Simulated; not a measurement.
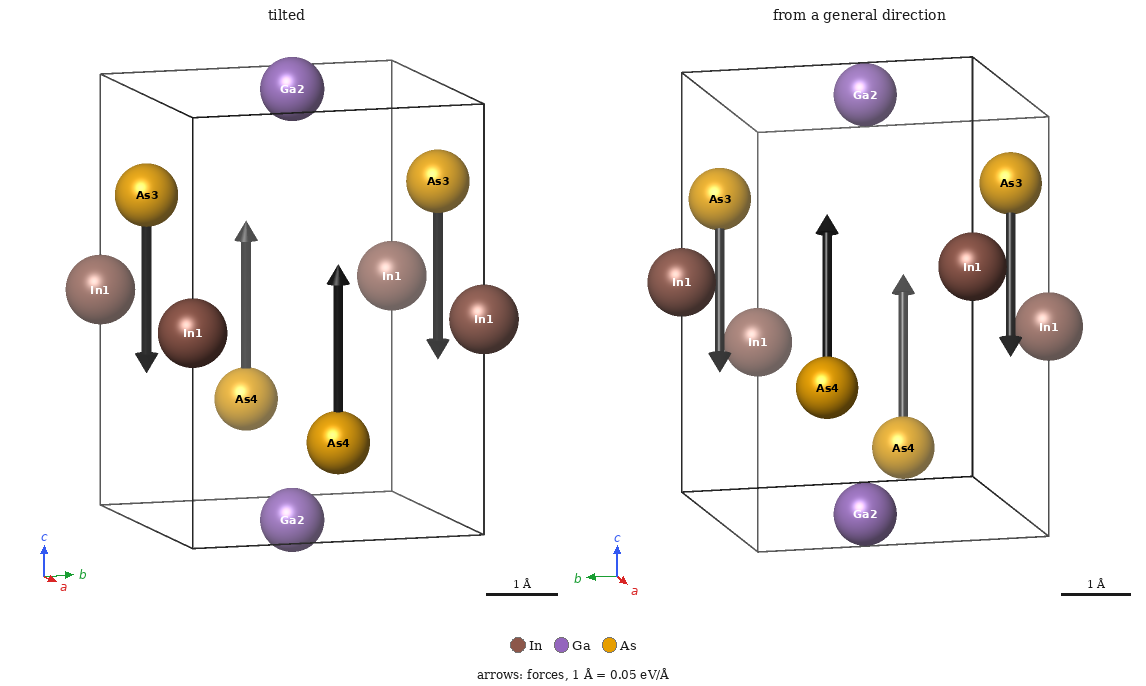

The image is a spheres-only drawing of a crystal, viewed slightly off an axis and from a general direction. The edges of the simulation cell are marked. The arrows are the computed forces on the atoms.

System: InGaAs₂. Run with DFT r2SCAN, scalar-relativistic, plane waves, PAW and these settings: a cutoff energy of 500 eV, k-points on an 8×8×6 grid, Gaussian smearing of 0.03 eV, no spin polarisation.

Has this structure been optimised to equilibrium?

No. The atoms still feel forces of up to about 0.11 eV/Å, above a usual threshold of 0.01 to 0.03 eV/Å.

Find the atom with the largest force.

As3 and As4, about 0.11 eV/Å.

Starting structure: a structure listed in the Materials Project. The cell was then strained or its atoms displaced on purpose. An electronic-structure calculation with the program was run on it.

Timing: the r2SCAN single point behind this (4 atoms in its input) took 30 s (wall time) on 2 threads of Arm Neoverse V2, with a peak memory of 0.65 GiB. The host was shared, and the program was a development build.
